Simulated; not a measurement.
Cr

```
Cr
1.0
     2.71400    0.00000    0.00000
    -1.35700    2.35039    0.00000
     0.00000    0.00000    4.41000
Cr
2
Direct
  0.66667 0.33333 0.75000
  0.33333 0.66667 0.25000
```

Space group P6₃/mmc; computed pressure about −27 GPa in this cell; spin-polarised.

Computed with an electronic-structure code, Kohn-Sham DFT of a periodic cell, PBEsol, built-in PAW.

Core electrons are frozen (PAW), and the valence fields are smoothed inside the atomic spheres.

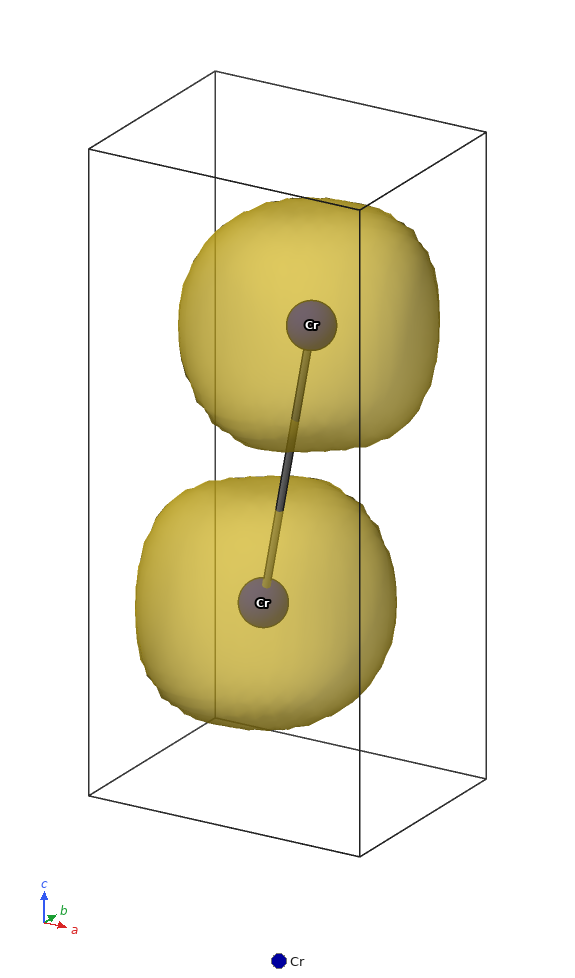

Figure 1. Isosurface of the spin density at +0.1 e/Å³ (yellow), seen slightly off an axis. Sticks mark near contacts.

Where is the spin, and how is it ordered?

Answer. The largest spin moments sit on Cr: +1.4 μB (×2) in one cell of 2 atoms: parallel main moments (a ferromagnetic arrangement) in this solution. The cell of the calculation (2 atoms) carries 3.0 μB of net spin moment.

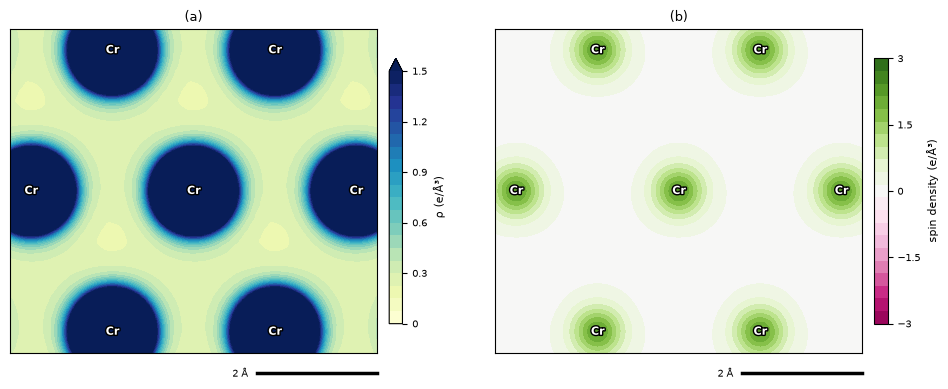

Figure 2. (a) valence pseudo-density; (b) spin density (up minus down) on the (001) plane of the conventional cell.

What does the map show?

Answer. The plane passes through Cr nuclei.
Cr–Cr (2.71 Å): ρ at the midpoint is about 0.26 e/Å³.
Between the atoms the lowest density in this plane is 0.21 e/Å³.

Does the calculation give a band gap?

Answer. It is gapless in this calculation (a metal or semimetal).

The PBEsol single point behind this (2 atoms in its input) needed 2.1 s of wall time on 2 threads of Arm Neoverse V1, with a peak memory of 0.29 GiB. Launch command: `dft run input.yaml --threads 2 --pin off --max-ram 5632MiB --backend cpu --events-out ev --progress --plain --runs-dir out`. The host was shared with other jobs. The program was a development build.
